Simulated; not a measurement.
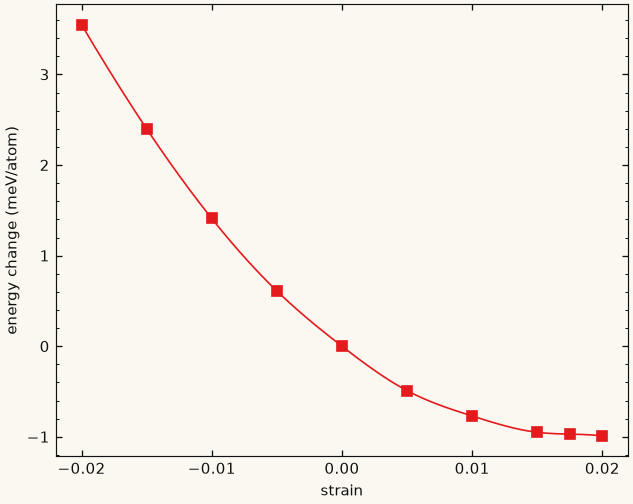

The picture above shows the energy change against strain.

Computed with an electronic-structure code: homogeneous strain of a crystal along one Voigt pattern with engineering shear, fractional coordinates fixed, by plane-wave density functional theory with PAW datasets, free energies less that of the undisturbed cell, pressure positive in compression; scalar-relativistic. Level: PBE, no spin polarisation.

> For which of these solids was it computed?
A. Sr, Fm-3m (No. 225), 56.3 Å³/atom, strain pattern [0, 0, 0, 0, 0, 1]
B. LiF, Fm-3m (No. 225), 8.2 Å³/atom, strain pattern [0, 1, 0, 0, 0, 0]
C. K, Im-3m (No. 229), 71.8 Å³/atom, strain pattern [0, 1, 0, 0, 0, 0]

B, LiF: energy change from −0.99 meV/atom to 3.55 meV/atom. The others give: K, energy change from −0.54 meV/atom to 3.64 meV/atom; Sr, energy change from 0.00 meV/atom to 2.84 meV/atom.

For K, limits of the calculation: reference crystal is not relaxed.

For LiF, limits of the calculation: reference crystal is not relaxed.

For Sr, limits of the calculation: reference crystal is not relaxed.

Cost: 29 of the runs behind this (PBE single point) took 0.7 to 13 s of wall time each (median 11 s), on one thread of Arm Neoverse N1 or Arm Neoverse V1. Launch command: `dft run input.yaml --threads 1 --pin off --max-ram 2560MiB --backend cpu --events-out ev --progress --plain --runs-dir out`. The hosts were shared with other jobs. The program was a development build.
